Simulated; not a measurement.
**Geometry relaxation, with input and output: W4BO12 (charge +1) (part 1 of 2)**

The run: geometry relaxation of W4BO12 (defect cell, 17 atoms in the cell, total charge +1). Method and program: DFT PBE, scalar-relativistic, plane waves, PAW, no spin polarisation.

The structure derives from a Materials Project entry. It belongs to a series of runs on one base structure; here: B interstitial, charge +1, atoms relaxed. Figures and captions count atoms from 1; the log counts them from 0 in places.

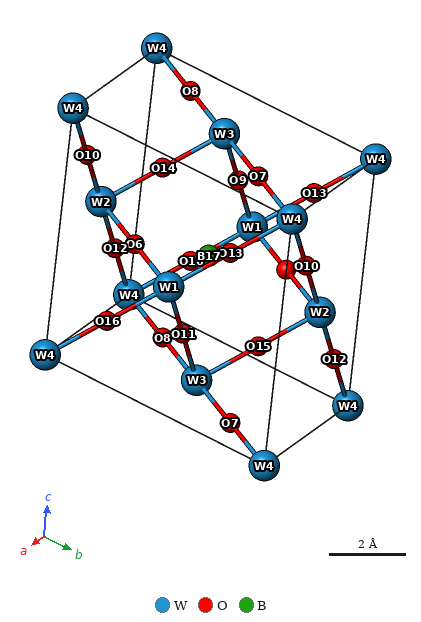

The input geometry (ball-and-stick view of the cell of the calculation, seen slightly off an axis; atoms are numbered from 1 in the order of the input).

## Key numbers

- outcome: converged
- electrons treated: 130
- free energy: −48518.9109 eV
- Fermi energy: 8.347 eV
- gap on the k-point mesh: none (metallic)
- final volume: 224.05 Å³
- largest force (length of the vector) at the end: 0.012 eV/Å
- hardware: 4 threads of Arm Neoverse V1, 24 GiB of memory available, shared host
- wall time: 6.9 min (CPU time 27 min)
- peak memory: 0.99 GiB

## Notes

Spin–orbit coupling is left out, which matters for W.

## The input
```yaml
crystal:
  lattice:
    - [-3.8261309315, 3.8261309315, 3.8261309315]
    - [3.8261309315, -3.8261309315, 3.8261309315]
    - [3.8261309315, 3.8261309315, -3.8261309315]
  atoms:
    - { symbol: W, position: [0.0, 0.5, 0.5] }
    - { symbol: W, position: [0.5, 0.0, 0.5] }
    - { symbol: W, position: [0.5, 0.5, 0.0] }
    - { symbol: W, position: [0.0, 0.0, 0.0] }
    - { symbol: O, position: [0.25, 0.75, 0.5] }
    - { symbol: O, position: [0.75, 0.25, 0.5] }
    - { symbol: O, position: [0.75, 0.75, 0.0] }
    - { symbol: O, position: [0.25, 0.25, 0.0] }
    - { symbol: O, position: [0.25, 0.5, 0.75] }
    - { symbol: O, position: [0.75, 0.0, 0.75] }
    - { symbol: O, position: [0.75, 0.5, 0.25] }
    - { symbol: O, position: [0.25, 0.0, 0.25] }
    - { symbol: O, position: [0.0, 0.75, 0.75] }
    - { symbol: O, position: [0.5, 0.25, 0.75] }
    - { symbol: O, position: [0.5, 0.75, 0.25] }
    - { symbol: O, position: [0.0, 0.25, 0.25] }
    - { symbol: B, position: [0.4892230512, 0.4887020408, 0.4976458781] }
total_charge: 1
basis:
  ecutwfc: 420
  xc_grid: 2
kpoints:
  mp_grid: { grid: [3, 3, 3], shift: [0.0, 0.0, 0.0] }
hamiltonian:
  xc: pbe
scf:
  occupations: { method: gaussian, width: 0.02 }
output:
  forces: true
  stress: false
  eigenvalues: true
  write_density: true
  write_potential: true
  elf: true
  volumetric_format: npy
relax:
  adjacent_minimum: "off"
  f_tol: 0.02
  max_steps: 60
```

Run as:
```bash
dft run input.yaml --threads 4 --pin off --max-ram 8192MiB --backend cpu --events-out ev --progress --plain --runs-dir out
```

## Output
```
Engine: dft, aarch64-unknown-linux-gnu
Pseudopotentials: kind: paw
Pseudopotential: W, paw, valence charge 14, recommended cutoff 420 eV (normal), W.paw
Pseudopotential: O, paw, valence charge 6, recommended cutoff 420 eV (normal), O.paw
Pseudopotential: B, paw, valence charge 3, recommended cutoff 420 eV (normal), B.paw
Functional definition: PBE
  parameter kappa = 0.804
  parameter beta = 0.06672455060314922
  exchange = pbe_x(kappa = kappa, mu = beta*pi^2/3)
  correlation = pbe_c(beta = beta)
Crystal: 17 atoms, lattice volume = 224.047 Å³
Basis set: ecut = 420 eV, 4321 PW (Γ), exchange–correlation on 90×90×90 points (8 copies of the dense FFT grid, shifted against one another)
Bands: 82, of which v1, the nominal top of the filled ones, is band 65 counted from 1 (64 counted from 0)
Symmetry: 1 space group operations
Space group: P1 (ITA 1), of the structure as read, at distance tolerance 6.1e-5 Å
k-points: 14 of 27 (time reversal used)
Non-local potential: W, projectors of the file, l = 0: 3, l = 1: 2, l = 2: 2, l = 3: 1
Non-local potential: O, projectors of the file, l = 0: 2, l = 1: 2, l = 2: 1
Non-local potential: B, projectors of the file, l = 0: 2, l = 1: 2, l = 2: 1
PAW form: soft (Blöchl's): semilocal exchange-correlation on the pseudo side does not see the compensation charge
PAW one-centre angular grid: W, 590 points (default); XC on 64 Gauss nodes
PAW one-centre angular grid: O, 110 points (default); XC on 64 Gauss nodes
PAW one-centre angular grid: B, 110 points (default); XC on 64 Gauss nodes
Initial density: superposition of atomic densities (neutral atoms scaled as one to the charged cell's electrons: chi_scale 0, normalization atom), corrected by the library's trained network
Initial wavefunctions: pseudopotential atomic-orbital guess
Functional: x = pbe(κ = 0.804, μ = 0.2195149727645171), c = pbe(β = 0.06672455060314922)
SCF iter   1: F=—  HF=-48512.076301 eV  |F-HF|=—  |Δ(HF+E_count)|=         —  Δρ=1.30e-2  dr2=3.86e-1  ethr=1.77e-3  ⟨swp⟩=6.0  Hψ=4336  notcnv=0  defer=68
preconditioner: auto → Resta (q_TF=auto, 2.492 Å⁻¹)  ε∞=6.4  [insulator: Δε(μ)=0.602 eV  Ē_g=10.536 eV  σ=0.020 eV  W_gap=1.00  n_scr=54 (ndim 8)  ℏωp=24.6 eV  f_vac=0.156  D(μ)=0.00/eV (n_scr^D=0)  ε∞_Penn≈6.4]
SCF iter   2: F=—  HF=-48511.960732 eV  |F-HF|=—  |Δ(HF+E_count)|=   1.16e-1  Δρ=4.63e-3  dr2=8.21e-2  ethr=2.97e-4  ⟨swp⟩=3.0  Hψ=2090  notcnv=0  defer=130
SCF iter   3: F=—  HF=-48511.940519 eV  |F-HF|=—  |Δ(HF+E_count)|=   2.02e-2  Δρ=3.17e-3  dr2=2.25e-2  ethr=6.31e-5  ⟨swp⟩=3.4  Hψ=1960  notcnv=0  defer=130
SCF iter   4: F=—  HF=-48511.936298 eV  |F-HF|=—  |Δ(HF+E_count)|=   4.22e-3  Δρ=8.31e-4  dr2=1.12e-3  ethr=1.73e-5  ⟨swp⟩=2.0  Hψ=1644  notcnv=0  defer=130
SCF iter   5: F=—  HF=-48511.936161 eV  |F-HF|=—  |Δ(HF+E_count)|=   1.37e-4  Δρ=2.33e-4  dr2=1.52e-4  ethr=8.62e-7  ⟨swp⟩=2.9  Hψ=2026  notcnv=0  defer=130
SCF iter   6: F=—  HF=-48511.936194 eV  |F-HF|=—  |Δ(HF+E_count)|=   3.30e-5  Δρ=2.78e-4  dr2=1.76e-4  ethr=1.17e-7  ⟨swp⟩=2.0  Hψ=1695  notcnv=0  defer=130
SCF iter   7: F=-48511.936166 eV  HF=-48511.936168 eV  |F-HF|=1.53e-6  |Δ(HF+E_count)|=   2.66e-5  Δρ=4.31e-5  dr2=4.79e-6  ethr=7.69e-9  ⟨swp⟩=16.2  Hψ=10552  notcnv=0
SCF 1 converged in 7 iterations: F = -48511.936166 eV  dr2 = 4.79e-6
  greatest PAW one-centre occupation: 1.000 electrons in one spin orbital (limit 2), on the W atom at site 2 (counted from 0), in its partial waves of l = 0
relax step   1: F+E_penalty+E_count = -48511.93616618 eV  Δ(F+E_penalty+E_count) = +0.000e0 eV  max|allowed force component| = 2.033e-1 eV/Å  Δτ_max = 0.0000 Å  (7 SCF iters, dr2 threshold 1.00e-5 eV, accepted)
Initial density: handed on by an earlier stage of this run
Initial wavefunctions: those handed on with the density
iter 1 solved again at ethr=1.27e-5 eV; its pass at ethr=3.10e-3 eV (dr2=1.66e-2 eV) is discarded
SCF iter   1: F=—  HF=-48511.975233 eV  |F-HF|=—  |Δ(HF+E_count)|=         —  Δρ=2.54e-3  dr2=1.76e-2  ethr=1.27e-5  ⟨swp⟩=2.0  Hψ=3202  notcnv=0  defer=130
preconditioner: auto → Resta (q_TF=auto, 2.492 Å⁻¹)  ε∞=6.4  [insulator: Δε(μ)=0.652 eV  Ē_g=10.544 eV  σ=0.020 eV  W_gap=1.00  n_scr=54 (ndim 8)  ℏωp=24.6 eV  f_vac=0.164  D(μ)=0.00/eV (n_scr^D=0)  ε∞_Penn≈6.4]
SCF iter   2: F=—  HF=-48511.970829 eV  |F-HF|=—  |Δ(HF+E_count)|=   4.40e-3  Δρ=1.23e-3  dr2=5.02e-3  ethr=1.27e-5  ⟨swp⟩=2.9  Hψ=1728  notcnv=0  defer=130
SCF iter   3: F=—  HF=-48511.969253 eV  |F-HF|=—  |Δ(HF+E_count)|=   1.58e-3  Δρ=4.53e-4  dr2=4.36e-4  ethr=3.86e-6  ⟨swp⟩=2.1  Hψ=1796  notcnv=0  defer=130
SCF iter   4: F=—  HF=-48511.968911 eV  |F-HF|=—  |Δ(HF+E_count)|=   3.42e-4  Δρ=1.65e-4  dr2=7.21e-5  ethr=3.35e-7  ⟨swp⟩=2.0  Hψ=1748  notcnv=0  defer=130
SCF iter   5: F=—  HF=-48511.968899 eV  |F-HF|=—  |Δ(HF+E_count)|=   1.16e-5  Δρ=5.07e-5  dr2=9.21e-6  ethr=5.55e-8  ⟨swp⟩=2.0  Hψ=1458  notcnv=0  defer=130
SCF iter   6: F=—  HF=-48511.968899 eV  |F-HF|=—  |Δ(HF+E_count)|=   3.57e-7  Δρ=5.07e-5  dr2=6.29e-6  ethr=1.99e-9  ⟨swp⟩=17.1  Hψ=10380  notcnv=0
SCF iter   7: F=-48511.968898 eV  HF=-48511.968898 eV  |F-HF|=4.33e-8  |Δ(HF+E_count)|=   9.79e-7  Δρ=7.32e-6  dr2=1.69e-7  ethr=1.99e-9  ⟨swp⟩=9.6  Hψ=8892  notcnv=0
SCF 2 converged in 7 iterations: F = -48511.968898 eV  dr2 = 1.69e-7
relax step   2: F+E_penalty+E_count = -48511.96889795 eV  Δ(F+E_penalty+E_count) = -3.273e-2 eV  max|allowed force component| = 1.823e-1 eV/Å  Δτ_max = 0.0429 Å  (7 SCF iters, dr2 threshold 2.58e-6 eV, accepted)
[... from here on the SCF iterations and repeated set-up lines of each step are left out, up to the last step ...]
SCF 3 converged in 7 iterations: F = -48512.033104 eV  dr2 = 9.18e-7
relax step   3: F+E_penalty+E_count = -48512.03310449 eV  Δ(F+E_penalty+E_count) = -6.421e-2 eV  max|allowed force component| = 5.563e-1 eV/Å  Δτ_max = 0.1952 Å  (7 SCF iters, dr2 threshold 2.08e-6 eV, accepted)
SCF 4 converged in 6 iterations: F = -48512.158253 eV  dr2 = 1.96e-5
relax step   4: F+E_penalty+E_count = -48512.15825281 eV  Δ(F+E_penalty+E_count) = -1.251e-1 eV  max|allowed force component| = 6.686e-1 eV/Å  Δτ_max = 0.1949 Å  (6 SCF iters, dr2 threshold 1.00e-4 eV, accepted)
SCF 5 converged in 7 iterations: F = -48512.331518 eV  dr2 = 1.60e-5
relax step   5: F+E_penalty+E_count = -48512.33151755 eV  Δ(F+E_penalty+E_count) = -1.733e-1 eV  max|allowed force component| = 7.925e-1 eV/Å  Δτ_max = 0.1931 Å  (7 SCF iters, dr2 threshold 1.00e-4 eV, accepted)
SCF 6 converged in 8 iterations: F = -48512.946545 eV  dr2 = 8.74e-6
relax step   6: F+E_penalty+E_count = -48512.94654457 eV  Δ(F+E_penalty+E_count) = -6.150e-1 eV  max|allowed force component| = 2.055e0 eV/Å  Δτ_max = 0.1929 Å  (8 SCF iters, dr2 threshold 1.00e-4 eV, accepted)
SCF 7 converged in 11 iterations: F = -48514.223349 eV  dr2 = 1.91e-5
relax step   7: F+E_penalty+E_count = -48514.22334942 eV  Δ(F+E_penalty+E_count) = -1.277e0 eV  max|allowed force component| = 3.451e0 eV/Å  Δτ_max = 0.1950 Å  (11 SCF iters, dr2 threshold 1.00e-4 eV, accepted)
SCF 8 converged in 9 iterations: F = -48515.329957 eV  dr2 = 2.10e-5
relax step   8: F+E_penalty+E_count = -48515.32995666 eV  Δ(F+E_penalty+E_count) = -1.107e0 eV  max|allowed force component| = 2.649e0 eV/Å  Δτ_max = 0.1972 Å  (9 SCF iters, dr2 threshold 1.00e-4 eV, accepted)
SCF 9 converged in 7 iterations: F = -48516.074920 eV  dr2 = 4.11e-5
relax step   9: F+E_penalty+E_count = -48516.07492047 eV  Δ(F+E_penalty+E_count) = -7.450e-1 eV  max|allowed force component| = 2.367e0 eV/Å  Δτ_max = 0.1992 Å  (7 SCF iters, dr2 threshold 1.00e-4 eV, accepted)
SCF 10 converged in 7 iterations: F = -48516.623411 eV  dr2 = 2.88e-6
relax step  10: F+E_penalty+E_count = -48516.62341106 eV  Δ(F+E_penalty+E_count) = -5.485e-1 eV  max|allowed force component| = 2.781e0 eV/Å  Δτ_max = 0.2000 Å  (7 SCF iters, dr2 threshold 1.00e-4 eV, accepted)
SCF 11 converged in 8 iterations: F = -48517.306197 eV  dr2 = 3.23e-6
relax step  11: F+E_penalty+E_count = -48517.30619716 eV  Δ(F+E_penalty+E_count) = -6.828e-1 eV  max|allowed force component| = 2.544e0 eV/Å  Δτ_max = 0.1918 Å  (8 SCF iters, dr2 threshold 1.00e-4 eV, accepted)
SCF 12 converged in 8 iterations: F = -48518.256886 eV  dr2 = 4.28e-6
relax step  12: F+E_penalty+E_count = -48518.25688631 eV  Δ(F+E_penalty+E_count) = -9.507e-1 eV  max|allowed force component| = 1.802e0 eV/Å  Δτ_max = 0.2000 Å  (8 SCF iters, dr2 threshold 1.00e-4 eV, accepted)
SCF 13 converged in 6 iterations: F = -48518.686588 eV  dr2 = 9.43e-6
relax step  13: F+E_penalty+E_count = -48518.68658827 eV  Δ(F+E_penalty+E_count) = -4.297e-1 eV  max|allowed force component| = 1.592e0 eV/Å  Δτ_max = 0.2000 Å  (6 SCF iters, dr2 threshold 1.00e-4 eV, accepted)
SCF 14 converged in 12 iterations: F = -48518.756918 eV  dr2 = 2.30e-5
relax step  14: F+E_penalty+E_count = -48518.75691751 eV  Δ(F+E_penalty+E_count) = -7.033e-2 eV  max|allowed force component| = 7.036e-1 eV/Å  Δτ_max = 0.2000 Å  (12 SCF iters, dr2 threshold 1.00e-4 eV, accepted)
SCF 15 converged in 15 iterations: F = -48518.870462 eV  dr2 = 1.57e-5
relax step  15: F+E_penalty+E_count = -48518.87046240 eV  Δ(F+E_penalty+E_count) = -1.135e-1 eV  max|allowed force component| = 5.259e-1 eV/Å  Δτ_max = 0.2000 Å  (15 SCF iters, dr2 threshold 9.66e-5 eV, accepted)
SCF 16 converged in 11 iterations: F = -48518.886871 eV  dr2 = 2.86e-5
relax step  16: F+E_penalty+E_count = -48518.88687127 eV  Δ(F+E_penalty+E_count) = -1.641e-2 eV  max|allowed force component| = 2.441e-1 eV/Å  Δτ_max = 0.0429 Å  (11 SCF iters, dr2 threshold 5.40e-5 eV, accepted)
SCF 17 converged in 10 iterations: F = -48518.892245 eV  dr2 = 9.97e-6
relax step  17: F+E_penalty+E_count = -48518.89224490 eV  Δ(F+E_penalty+E_count) = -5.374e-3 eV  max|allowed force component| = 8.540e-2 eV/Å  Δτ_max = 0.0197 Å  (10 SCF iters, dr2 threshold 1.28e-5 eV, accepted)
SCF 18 converged in 12 iterations: F = -48518.893583 eV  dr2 = 7.15e-7
relax step  18: F+E_penalty+E_count = -48518.89358297 eV  Δ(F+E_penalty+E_count) = -1.338e-3 eV  max|allowed force component| = 6.351e-2 eV/Å  Δτ_max = 0.0184 Å  (12 SCF iters, dr2 threshold 8.93e-7 eV, accepted)
SCF 19 converged in 11 iterations: F = -48518.894075 eV  dr2 = 4.92e-7
relax step  19: F+E_penalty+E_count = -48518.89407458 eV  Δ(F+E_penalty+E_count) = -4.916e-4 eV  max|allowed force component| = 3.505e-2 eV/Å  Δτ_max = 0.0083 Å  (11 SCF iters, dr2 threshold 4.94e-7 eV, accepted)
SCF 20 converged in 15 iterations: F = -48518.894775 eV  dr2 = 7.43e-8
relax step  20: F+E_penalty+E_count = -48518.89477511 eV  Δ(F+E_penalty+E_count) = -7.005e-4 eV  max|allowed force component| = 2.849e-2 eV/Å  Δτ_max = 0.0186 Å  (15 SCF iters, accepted)
SCF 21 converged in 13 iterations: F = -48518.895162 eV  dr2 = 3.73e-8
relax step  21: F+E_penalty+E_count = -48518.89516158 eV  Δ(F+E_penalty+E_count) = -3.865e-4 eV  max|allowed force component| = 3.538e-2 eV/Å  Δτ_max = 0.0132 Å  (13 SCF iters, accepted)
SCF 22 converged in 10 iterations: F = -48518.895397 eV  dr2 = 2.51e-7
relax step  22: F+E_penalty+E_count = -48518.89539661 eV  Δ(F+E_penalty+E_count) = -2.350e-4 eV  max|allowed force component| = 3.531e-2 eV/Å  Δτ_max = 0.0157 Å  (10 SCF iters, dr2 threshold 8.27e-7 eV, accepted)
SCF 23 converged in 8 iterations: F = -48518.895528 eV  dr2 = 9.76e-7
relax step  23: F+E_penalty+E_count = -48518.89552826 eV  Δ(F+E_penalty+E_count) = -1.316e-4 eV  max|allowed force component| = 3.593e-2 eV/Å  Δτ_max = 0.0067 Å  (8 SCF iters, dr2 threshold 1.24e-6 eV, accepted)
SCF 24 converged in 18 iterations: F = -48518.870628 eV  dr2 = 1.14e-6
relax step  24: F+E_penalty+E_count = -48518.87062829 eV  Δ(F+E_penalty+E_count) = +2.490e-2 eV  max|allowed force component| = 3.875e-1 eV/Å  Δτ_max = 0.1437 Å  (18 SCF iters, dr2 threshold 1.29e-6 eV, rejected (line search))
SCF 25 converged in 22 iterations: F = -48518.897617 eV  dr2 = 9.91e-8
relax step  25: F+E_penalty+E_count = -48518.89761662 eV  Δ(F+E_penalty+E_count) = -2.088e-3 eV  max|allowed force component| = 1.859e-1 eV/Å  Δτ_max = 0.0719 Å  (22 SCF iters, accepted)
SCF 26 converged in 8 iterations: F = -48518.900855 eV  dr2 = 1.83e-5
relax step  26: F+E_penalty+E_count = -48518.90085501 eV  Δ(F+E_penalty+E_count) = -3.238e-3 eV  max|allowed force component| = 1.832e-1 eV/Å  Δτ_max = 0.0094 Å  (8 SCF iters, dr2 threshold 3.46e-5 eV, accepted)
SCF 27 converged in 10 iterations: F = -48518.910314 eV  dr2 = 1.63e-5
relax step  27: F+E_penalty+E_count = -48518.91031357 eV  Δ(F+E_penalty+E_count) = -9.459e-3 eV  max|allowed force component| = 3.204e-2 eV/Å  Δτ_max = 0.0465 Å  (10 SCF iters, dr2 threshold 3.26e-5 eV, accepted)
SCF 28 converged in 11 iterations: F = -48518.910324 eV  dr2 = 5.17e-8
relax step  28: F+E_penalty+E_count = -48518.91032398 eV  Δ(F+E_penalty+E_count) = -1.040e-5 eV  max|allowed force component| = 3.262e-2 eV/Å  Δτ_max = 0.0000 Å  (11 SCF iters, accepted)
SCF 29 converged in 14 iterations: F = -48518.910816 eV  dr2 = 7.35e-8
relax step  29: F+E_penalty+E_count = -48518.91081576 eV  Δ(F+E_penalty+E_count) = -4.918e-4 eV  max|allowed force component| = 2.815e-2 eV/Å  Δτ_max = 0.0180 Å  (14 SCF iters, accepted)
SCF 30 converged in 8 iterations: F = -48518.910881 eV  dr2 = 5.59e-7
relax step  30: F+E_penalty+E_count = -48518.91088122 eV  Δ(F+E_penalty+E_count) = -6.545e-5 eV  max|allowed force component| = 9.794e-3 eV/Å  Δτ_max = 0.0049 Å  (8 SCF iters, dr2 threshold 5.90e-7 eV, accepted)
iter 1 solved again at ethr=4.30e-10 eV; its pass at ethr=3.10e-3 eV (dr2=5.58e-7 eV) is discarded
SCF iter   1: F=—  HF=-48518.910888 eV  |F-HF|=—  |Δ(HF+E_count)|=         —  Δρ=1.30e-5  dr2=5.58e-7  ethr=4.30e-10  ⟨swp⟩=1.0  Hψ=2772  notcnv=0
preconditioner: auto → LDOS  [metal: Δε(μ)=0.002 eV  Ē_g=11.831 eV  σ=0.020 eV  W_gap=0.06  n_scr=54 (ndim 8)  ℏωp=24.6 eV  f_vac=0.190  D(μ)=25.11/eV (n_scr^D=368)  β→1.0]
SCF iter   2: F=—  HF=-48518.910882 eV  |F-HF|=—  |Δ(HF+E_count)|=   6.77e-6  Δρ=1.18e-5  dr2=4.85e-7  ethr=4.29e-10  ⟨swp⟩=1.5  Hψ=1001  notcnv=0
SCF iter   3: F=—  HF=-48518.910882 eV  |F-HF|=—  |Δ(HF+E_count)|=   2.16e-8  Δρ=1.37e-5  dr2=5.29e-7  ethr=3.73e-10  ⟨swp⟩=2.0  Hψ=1566  notcnv=0
SCF iter   4: F=—  HF=-48518.910882 eV  |F-HF|=—  |Δ(HF+E_count)|=   6.89e-8  Δρ=6.80e-6  dr2=1.87e-7  ethr=3.73e-10  ⟨swp⟩=2.0  Hψ=1476  notcnv=0
SCF iter   5: F=—  HF=-48518.910882 eV  |F-HF|=—  |Δ(HF+E_count)|=   1.20e-9  Δρ=6.31e-6  dr2=1.21e-7  ethr=1.43e-10  ⟨swp⟩=2.0  Hψ=1452  notcnv=0
SCF iter   6: F=-48518.910882 eV  HF=-48518.910882 eV  |F-HF|=3.85e-8  |Δ(HF+E_count)|=   1.27e-8  Δρ=3.24e-6  dr2=4.38e-8  ethr=7.69e-11  ⟨swp⟩=9.0  Hψ=7192  notcnv=0
SCF 31 converged in 6 iterations: F = -48518.910882 eV  dr2 = 4.38e-8
relax step  31: F+E_penalty+E_count = -48518.91088157 eV  Δ(F+E_penalty+E_count) = -3.519e-7 eV  max|allowed force component| = 9.843e-3 eV/Å  Δτ_max = 0.0000 Å  (6 SCF iters, accepted)
```

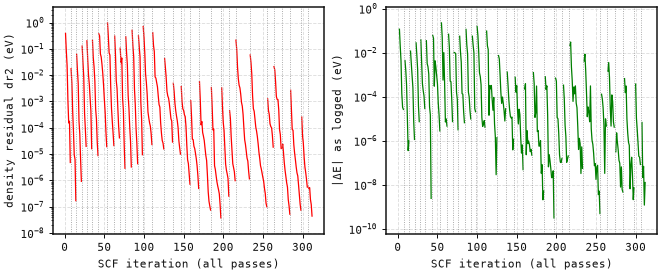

Convergence of the self-consistent field: density residual dr2 and size of the energy change against the SCF iteration. The dotted lines part the SCF passes of the relaxation: geometry steps, rejected trials and re-solves on a re-selected basis. The 31 passes take 6 to 22 iterations each, 312 in all.

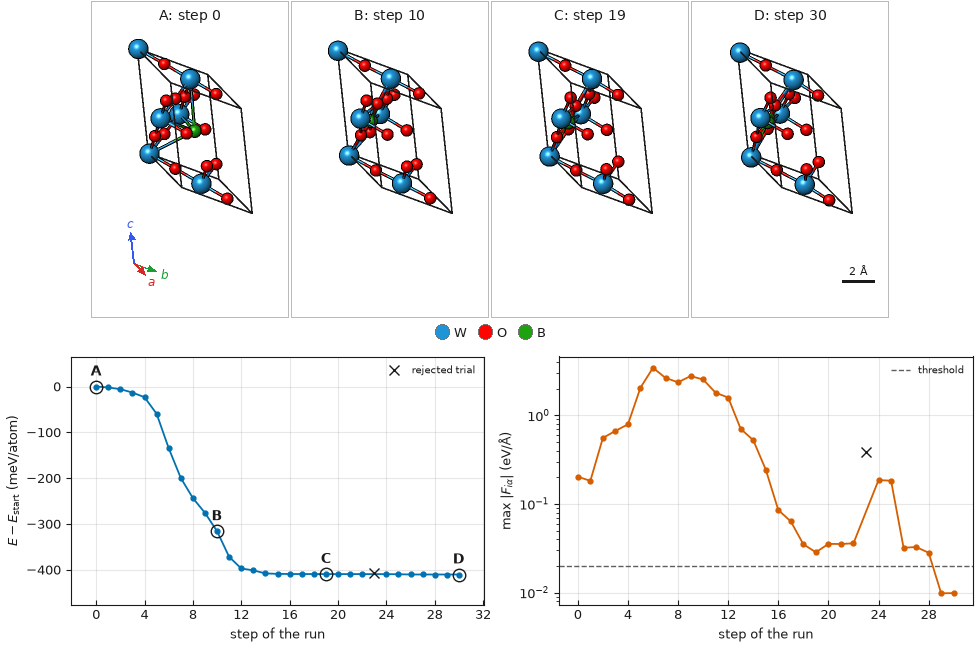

Frames of the relaxation (ball-and-stick view of the cell of the calculation (origin shifted), seen slightly off an axis) above the curves, on which the letters mark them (the first geometry is step 0 here and step 1 in the log).

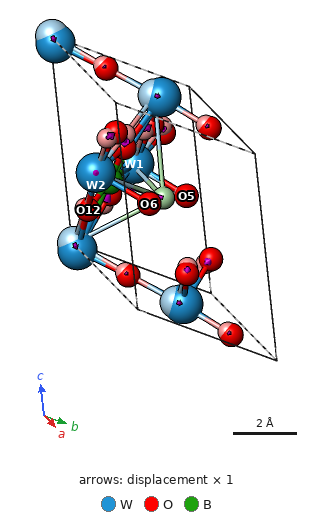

Start (faint) and end (solid) with the displacements as pink arrows, at true length (ball-and-stick view of the cell of the calculation (origin shifted), seen slightly off an axis). B17 moves most: 1.80 Å. By element the largest moves are B 1.80 Å, O 0.65 Å, W 0.26 Å. The cell stays as it was. Among the contacts that change: O14–B17 2.658 → 1.365 Å, O16–B17 2.648 → 1.365 Å, O12–B17 2.645 → 1.419 Å, W2–B17 3.268 → 2.537 Å. New near contacts form: O12–B17 (2.64 → 1.42 Å), O14–B17 (2.66 → 1.36 Å), O16–B17 (2.65 → 1.36 Å), W2–B17 (3.27 → 2.54 Å). Among the angles that change: W1–B17–W2 111.6° → 163.3°, W1–O16–W4 180.0° → 141.2°, W2–B17–W4 71.8° → 107.5°. Over 30 geometry steps the energy falls by 410 meV per atom. Largest force component: 0.2 eV/Å at the start, 0.0098 eV/Å at the end. The line search rejected the trial step at point 23 (counted from 0) and went back. (Atoms are counted from 1 in the order of the input.)
